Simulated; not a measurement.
**CoSbS: density, localisation and related maps**

```cif
data_structure
_symmetry_space_group_name_H-M 'P 1'
_symmetry_Int_Tables_number 1
_cell_length_a 3.5906
_cell_length_b 4.8495
_cell_length_c 5.8238
_cell_angle_alpha 90.000
_cell_angle_beta 90.000
_cell_angle_gamma 90.000
_cell_volume 101.41
loop_
_atom_site_label
_atom_site_type_symbol
_atom_site_fract_x
_atom_site_fract_y
_atom_site_fract_z
_atom_site_occupancy
Co1 Co 0.00000 0.28060 0.00000 1
Co2 Co 0.50000 0.71940 0.50000 1
Sb1 Sb 0.00000 0.04120 0.37400 1
Sb2 Sb 0.50000 0.95880 0.87400 1
S1 S 0.00000 0.45400 0.63370 1
S2 S 0.50000 0.54600 0.13370 1
```

Space group Pmn2₁; not relaxed (largest force 0.4 eV/Å); computed pressure about 3 GPa in this cell; computed without spin polarisation.

The calculation used DFT, PAW plane waves, PBE.

The density is the valence pseudo-density of a PAW calculation; it isn't the true density close to the nuclei.

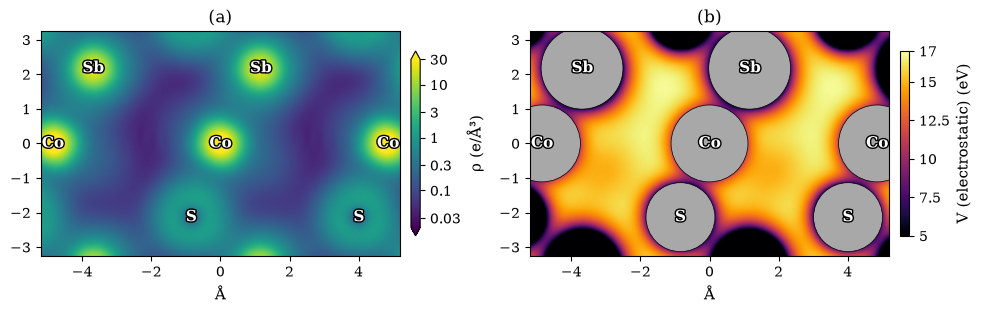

Figure 1. (a) valence pseudo-density; (b) electrostatic potential (local pseudopotential plus Hartree) felt by an electron on the (100) plane of the conventional cell. Grey discs cover the atomic cores in the potential map.

What do the fields say about this system?

Answer. The section cuts through Co, Sb and S sites.
Co–S (2.29 Å): ρ is about 0.56 e/Å³ halfway.
Co–Sb (2.47 Å): ρ at the midpoint is about 0.5 e/Å³.
Between the atoms the lowest density in this plane is 0.04 e/Å³.
Outside the cores the potential energy rises away from the atoms and is highest about 2.0 Å from the nearest atoms; its zero is arbitrary.

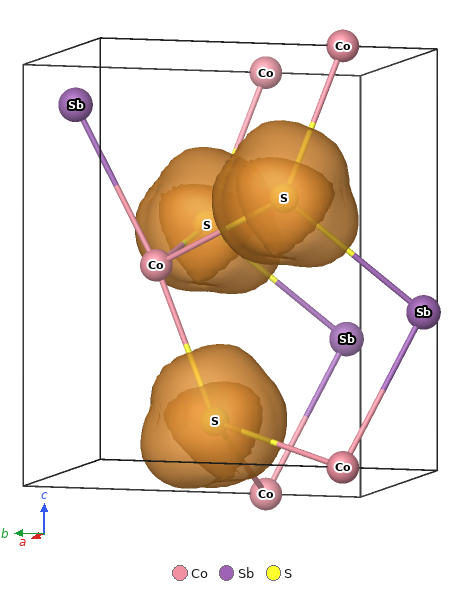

Figure 2. Isosurface of the electron localisation function at 0.75 (orange), seen at an oblique angle. Core shells and regions of very low density are left out. Sticks mark near contacts.

Where are the electrons localised?

Answer. The surface consists of two regions wrapped around S (the valence shell of each), counted in one cell of 6 atoms. Any copies at cell faces, edges or corners count once.


Co–S (2.29 Å): the ELF peaks at about 0.90 in the valence shell of S, 0.8 Å from its nucleus, and is about 0.50 at the midpoint. Co–Sb (2.47 Å): the ELF reaches about 0.55 near the midpoint.

What Bader charges does the calculation give?

Answer. Electrons move from Sb towards S. Bader charges: Co +0.14, Sb +0.56 and S −0.70 e.

The run behind this (6 atoms in its input) took 1.7 min on one thread (processor not recorded). Command: `dft run input.yaml --threads 1 --pin off --max-ram 2560MiB --backend cpu --events-out ev --progress --plain --runs-dir out`. The program was a development build.
